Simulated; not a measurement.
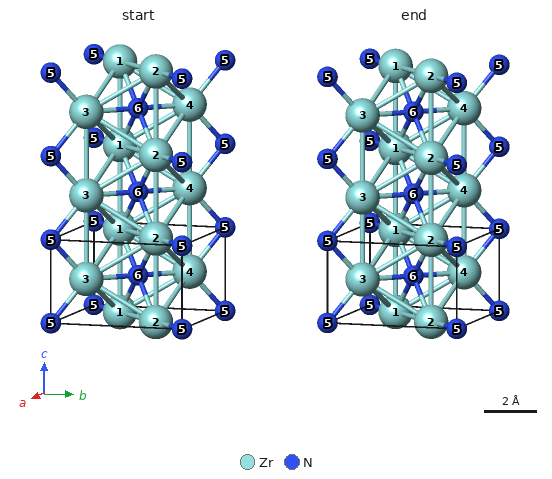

The structure of a crystal of Zr$_{2}$N (set up in P4_2/mnm) (coarse preliminary run) before (left) and after (right) a relaxation, at one scale.

A ball-and-stick model of the cell of the calculation, repeated 1 × 1 × 3 with one cell outlined, seen slightly off an axis.

Theory: DFT LDA, scalar-relativistic, plane waves, PAW. (plane-wave cutoff 420 eV; k-point mesh 4 × 4 × 6; occupations gaussian; smearing width 0.1 eV; no spin polarisation; cell and atoms relaxed; force threshold 0.05 eV/Å; at most 80 steps)

Summarise the run.

Answer. The energy falls by 20.9 meV per atom in 2 accepted moves (4 points after the start). Largest force component: 0.03 eV/Å at the start, 0.0027 eV/Å at the end. Pressure: −8.58 GPa at the start and −0.10 GPa at the end. The line search rejected the trial step at point 1 of the run, counted from 0. At 1 point the geometry stayed and the basis and grid were re-selected for the new cell (energy shift of 0.9 meV per atom at most each time). No atom moves by more than 0.005 Å relative to the cell. Cell: a = b 5.413 → 5.336 Å (−1.4 %), c 3.308 → 3.248 Å (−1.8 %). Volume −4.6 %. Among the contacts that change: Zr1–Zr1 3.308 → 3.248 Å, Zr1–Zr3 3.211 → 3.161 Å, Zr1–Zr2 3.121 → 3.085 Å, Zr1–N5 2.267 → 2.231 Å. The space group stays P4_2/mnm (No. 136).

A run of the LDA cell relaxation behind this (6 atoms in its input) took 13 s on 2 threads of Arm Neoverse V1, with a peak memory of 0.4 GiB. Launch command: `dft run input.yaml --threads 2 --pin off --max-ram 6144MiB --backend cpu --events-out ev --progress --plain --runs-dir out`. The host was shared, so the time is rough. The program was a development build.
